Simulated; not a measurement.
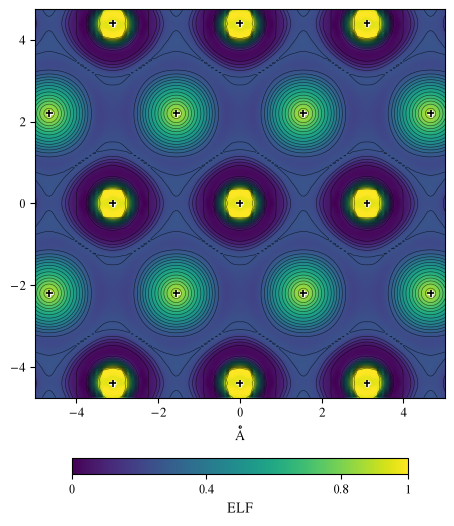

The electron localisation function on a plane through atoms (crosses mark nuclei in the plane).

Level of theory: DFT PBEsol, scalar-relativistic, plane waves, PAW.

Candidates:
A. LiAg, a = 3.11 Å, b = 3.11 Å, c = 3.11 Å, α = 90.00°, β = 90.00°, γ = 90.00°. Space group Pm-3m.
B. CdO, a = 4.69 Å, b = 4.69 Å, c = 4.69 Å, α = 90.00°, β = 90.00°, γ = 90.00°. Space group Fm-3m.

Q: Which system is this?

A: Candidate A: LiAg on the (11̄0) plane of the conventional cell, which holds Li and Ag. Li–Ag (2.69 Å): the ELF is about 0.25 at the midpoint (no shared electron pair shows on this line).

Of two timed runs behind this (PBEsol cell relaxation), the shorter took 6.2 s of wall time and the longer 14 s, on one thread of Arm Neoverse V1 (where recorded). Some shared hosts; development build.
